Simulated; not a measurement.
System: Cu₃N, space group Pm-3m (No. 221).

The given structure:
```yaml
crystal:
  lattice:
    - [3.77438, 0.00000, 0.00000]
    - [0.00000, 3.77438, 0.00000]
    - [0.00000, 0.00000, 3.77438]
  atoms:
    - { symbol: Cu, position: [0.50000, 0.00000, 0.00000] }
    - { symbol: Cu, position: [0.00000, 0.50000, 0.00000] }
    - { symbol: Cu, position: [0.00000, 0.00000, 0.50000] }
    - { symbol: N, position: [0.00000, 0.00000, 0.00000] }
```

One of the inputs:
```
crystal:
  lattice:
    - [3.7743800921, 0.0, 0.0]
    - [0.0, 3.7743800921, 0.0]
    - [0.0, 0.0, 3.7743800921]
  atoms:
    - { symbol: Cu, position: [0.5, 0.0, 0.0] }
    - { symbol: Cu, position: [0.0, 0.5, 0.0] }
    - { symbol: Cu, position: [0.0, 0.0, 0.5] }
    - { symbol: "N", position: [0.0, 0.0, 0.0] }
basis:
  ecutwfc: 500
  ecutrho_ratio: 4
kpoints:
  mp_grid: { grid: [8, 8, 8] }
hamiltonian:
  xc: r2scan
  dispersion: d4
scf:
  occupations: { method: gaussian, width: 0.05 }
output:
  forces: true
  stress: true
  eigenvalues: true
```

Run as:
```bash
dft run input.yaml --threads 4 --pin off --max-ram 8192MiB --backend cpu --events-out ev --progress --plain --runs-dir out
```

Method: plane-wave density functional theory, PAW datasets, Gaussian smearing 0.05 eV: equation of state, the given zero-pressure cell scaled in volume with shape and atoms relaxed (as far as symmetry leaves them free). Level: r2SCAN with D4, no spin polarisation. The state reached is without moments.

```
                setting   value
exact exchange fraction       0
          fraction rule   fixed
     exchange screening   0 1/Å
            wave cutoff  500 eV
                 k mesh   8×8×8
```

V(given) is 13.44 Å³/atom.

Predict the energy above the given cell against V/V(given). The V/V(given) takes the values 0.96, 0.98, 1.00, 1.02, 1.04.

The energy above the given cell is 9.67 meV/atom at V/V(given) 0.96 and 8.29 meV/atom at 1.04; the lowest computed point is at V/V(given) 1.00 (0.00 meV/atom), and no other minimum shows. The bulk modulus is 133 GPa. The bulk modulus pressure slope is 4.66. The gap on the k mesh is 0.194 eV.

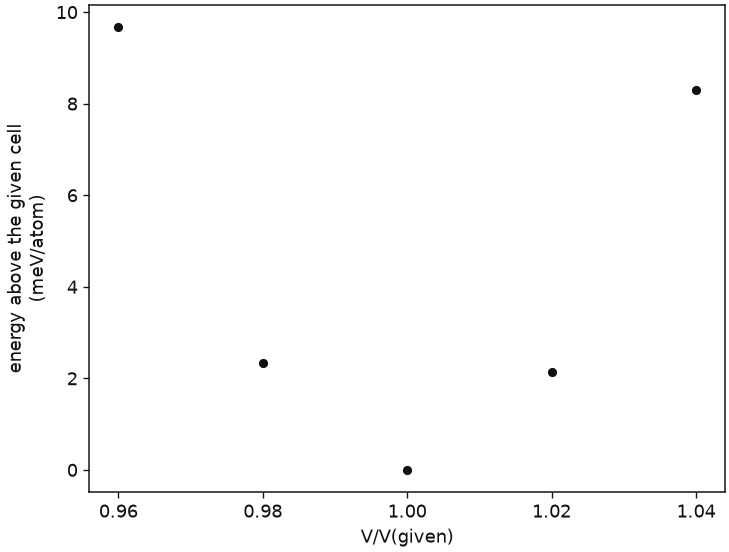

Note: a gap on the mesh alone may be smaller or close between its points.

Time and hardware: 5 of the runs behind this (inputs of 4 atoms) took 3.2 to 3.6 s of wall time each (median 3.5 s), on 4 threads of Arm Neoverse V2. The hosts were shared, so the times are rough. The program was a development build.
